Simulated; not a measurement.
```
CELL_PARAMETERS angstrom
3.97315 0.00000 0.00000
0.00000 3.97315 0.00000
0.00000 0.00000 9.77390
ATOMIC_POSITIONS crystal
Gd 0.00000 0.00000 0.00000
Bi 0.50000 0.50000 0.74340
Bi 0.50000 0.50000 0.25660
I 0.00000 0.00000 0.50000
O 0.50000 0.00000 0.85524
O 0.00000 0.50000 0.85524
O 0.50000 0.00000 0.14476
O 0.00000 0.50000 0.14476
```

Space group P4/mmm; Hubbard U of 6 eV on Gd f only; spin-polarised.

Computed with DFT PBE+U, scalar-relativistic, plane waves, PAW.

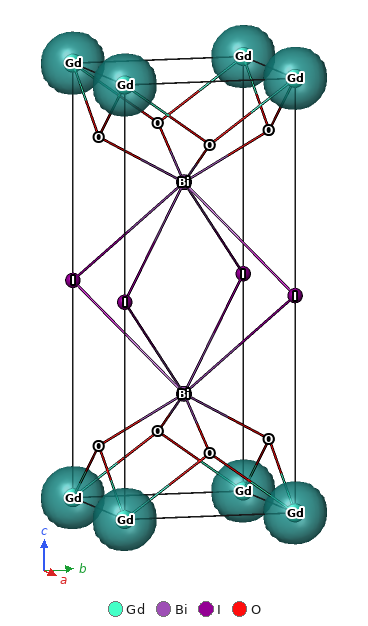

GdBi$_{2}$IO$_{4}$. Isosurfaces of the spin density at +1 (teal) and −1 e/Å³ (pink), seen slightly off an axis. Sticks mark near contacts.

Which atoms carry the moments, and with what signs?

Answer. The largest spin moments sit on Gd: +6.9 μB in one cell of 8 atoms: parallel main moments, as the calculation's own cell holds one site of this kind. The cell of the calculation (8 atoms) carries 7.0 μB of net spin moment. Only one sign reaches the isovalue.

The PBE+U cell relaxation behind this (8 atoms in its input) needed 42 s on 8 threads of Intel Xeon Platinum 8488C (Sapphire Rapids), with a peak memory of 1.3 GiB. The host was shared with other jobs. The program was a development build.
